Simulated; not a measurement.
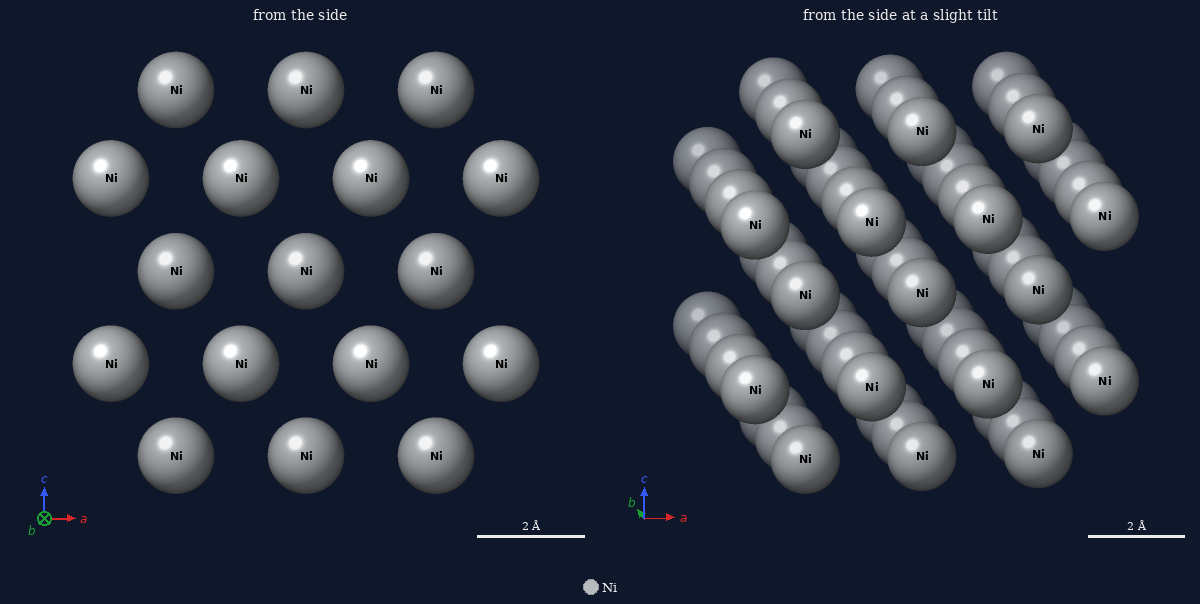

A spheres-only picture of a periodic slab, seen from the side and from the side at a slight tilt. The surface normal points up in side views; the vacuum is left out. 3×3 cells are drawn in the plane, with atoms at the edges repeated.

The cell holds 5 Ni. The slab was cut from bulk Ni (Fm-3m).

### What is the slab's thickness, atom centre to atom centre?

About 7 Å from the lowest to the highest atom.

### Write the layer sequence, upper face first.

Five planes: Ni / Ni / Ni / Ni / Ni.

### Along which plane was the crystal cut?

(1 0 0).

Level of theory and settings: unnamed code, DFT PBEsol, scalar-relativistic, plane waves, PAW, a kinetic-energy cutoff of 420 eV, a 12×12×1 grid in reciprocal space, Gaussian smearing of 0.1 eV, collinear spins.

### Give the work function of each face.

5.07 eV on both faces.

Starting structure: a structure based on an entry of the Crystallography Open Database, from which, or from its relaxed cell, a slab was cut. The atoms were relaxed in a fixed cell with DFT PBEsol, scalar-relativistic, plane waves, PAW, but for two held in place.

A run of the PBEsol relaxation behind this (5 atoms in its input) took 61 s on 2 threads of Intel Xeon 6975P-C (Granite Rapids), with a peak memory of 0.67 GiB. Launch command: `dft run input.yaml --threads 2 --pin off --max-ram 5120MiB --backend cpu --events-out ev --progress --plain --runs-dir out`. The host was shared with other jobs. The program was a development build.
